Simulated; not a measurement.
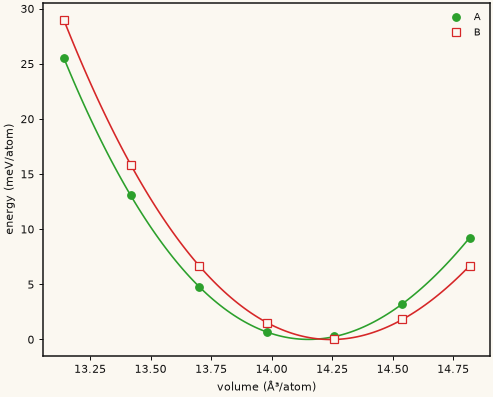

The figure shows the energy against volume, with one curve for each functional, for Si (space group I4/mmm). The labels are replaced by letters. In alphabetical order the cases are: HSE06; PBE0.

Calculation: plane-wave DFT, no spin polarisation; energies at scaled volumes of the given cell, shape and fractions fixed, counted from the fit's minimum, third-order Birch-Murnaghan fit. All runs: no spin polarisation.

```tsv
setting	value
k mesh	8×8×8
occupations	Fermi–Dirac
smearing width	0.05 eV
potentials	built-in PAW
wave cutoff	420 eV
density cutoff	1680 eV
```

Which letter stands for which functional?

A: PBE0; B: HSE06.

Keep in mind: the atomic fractions, and in a volume scan the shape, are frozen while scaling, which makes layered, chain and framework solids too stiff.

Time and hardware: 16 timed runs behind this took 11 s to 2.6 min of wall time each (median 20 s), on 2 threads of AMD EPYC 7R13 (Zen 3), plus one NVIDIA H100 GPU for 14 of the runs. The hosts were shared, and the program was a development build.
